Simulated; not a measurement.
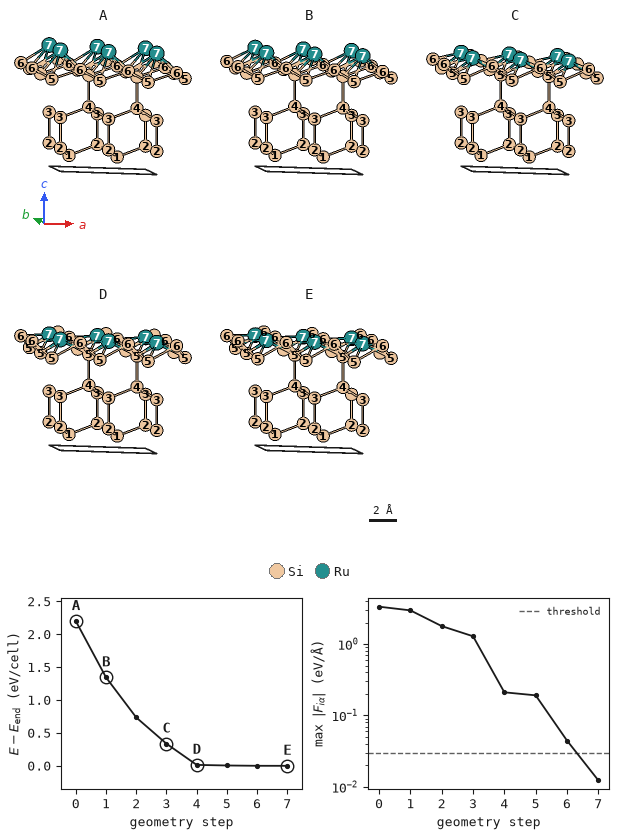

Frames of a constrained relaxation of a slab of composition Si6Ru (cut from the Fd-3m phase), marked on the history of the run. The picture is a ball-and-stick view of the 2 × 1 repeat of the cell, outlined in the plane, without the vacuum, seen slightly off an axis.

Case: Ru put at a hollow Si-Si site. The slab is the (1 1 1) face of Si with Ru on it. 3 atoms are held fixed.

These are results of DFT PBEsol, scalar-relativistic, plane waves, PAW, not measurements.

Input file:
```yaml
crystal:
  lattice:
    - [3.8417168278, 0.0, 0.0]
    - [-1.9208584139, 3.327024367, 0.0]
    - [0.0, 0.0, 26.0576844733]
  atoms:
    - { symbol: Si, position: [0.3333333333, 0.6666666667, 0.3261993601] }
    - { symbol: Si, position: [0.0, 0.0, 0.3562936366] }
    - { symbol: Si, position: [0.0, 0.0, 0.4465764664] }
    - { symbol: Si, position: [0.6666666667, 0.3333333333, 0.4759187077] }
    - { symbol: Si, position: [0.6666666667, 0.3333333333, 0.5684832977] }
    - { symbol: Si, position: [0.3333333333, 0.6666666667, 0.5943515468] }
    - { symbol: Ru, position: [0.0, 0.0, 0.6442408607], spin: 4.0 }
basis:
  ecutwfc: 420
kpoints:
  mp_grid: { grid: [9, 9, 1] }
hamiltonian:
  xc: pbesol
scf:
  occupations: { method: gaussian, width: 0.05 }
output:
  forces: true
  eigenvalues: true
  populations: true
  write_density: true
  write_potential: true
  elf: true
  volumetric_format: npy
magnetization:
  spin_polarized: true
relax:
  adjacent_minimum: "off"
  f_tol: 0.03
  max_steps: 70
  constraints: [{ sites: [0, 1, 2] }]
efield:
  axis: 3
  dipole_correction: true
  ramp_width: 0.04
```

Command:
```bash
dft run input.yaml --threads 1 --pin off --max-ram 2560MiB --backend cpu --events-out ev --progress --plain --runs-dir out
```

Question: Describe the path.

Answer: The energy falls by 2.200 eV per cell of the calculation in 7 geometry steps. The largest force component left free by the constraints goes from 3.3 to 0.012 eV/Å. Ru7 moves most: 0.85 Å along the normal (−c). Largest moves by element: Ru 0.85 Å, Si 0.46 Å. The cell doesn't change. Among the contacts that change: Si5–Ru7 2.969 → 2.513 Å, Si6–Ru7 2.571 → 2.218 Å, Si5–Si6 2.318 → 2.518 Å, Si4–Si5 2.412 → 2.353 Å. Among the angles between lasting bonds that change: Si5–Ru7–Si6 108.0° → 152.2°, Ru7–Si6–Ru7 96.7° → 120.0°, Si6–Ru7–Si6 96.7° → 120.0°. The program noted that the starting moments weren't kept. The run may lie on a higher electronic state than the lowest, so the end point isn't shown to be the ground-state structure. Cost: 5.3 min on 1 thread of Intel(R) Xeon(R) Processor @ 2.70GHz, with other jobs on the host, peak memory 0.66 GiB. From step 0 to 1: Ru7 moves most (0.19 Å), energy −0.856 eV per cell of the calculation. From step 1 to 3: Ru7 moves most (0.39 Å), energy −1.008 eV per cell of the calculation. From step 3 to 4: Ru7 moves most (0.19 Å), energy −0.322 eV per cell of the calculation. From step 4 to 7: Ru7 moves most (0.07 Å), energy −14.1 meV per cell of the calculation.

| step | E − E(0), meV/atom | largest force component, eV/Å |
| --- | --- | --- |
| 0 | 0.00 | 3.3300 |
| 1 | -122.27 | 2.9568 |
| 2 | -209.28 | 1.7810 |
| 3 | -266.27 | 1.2841 |
| 4 | -312.30 | 0.2109 |
| 5 | -313.57 | 0.1913 |
| 6 | -314.25 | 0.0446 |
| 7 | -314.32 | 0.0124 |

Limits of the set-up: the periodic images lie only 3.8 Å apart, so the values are limited by the cell's size.
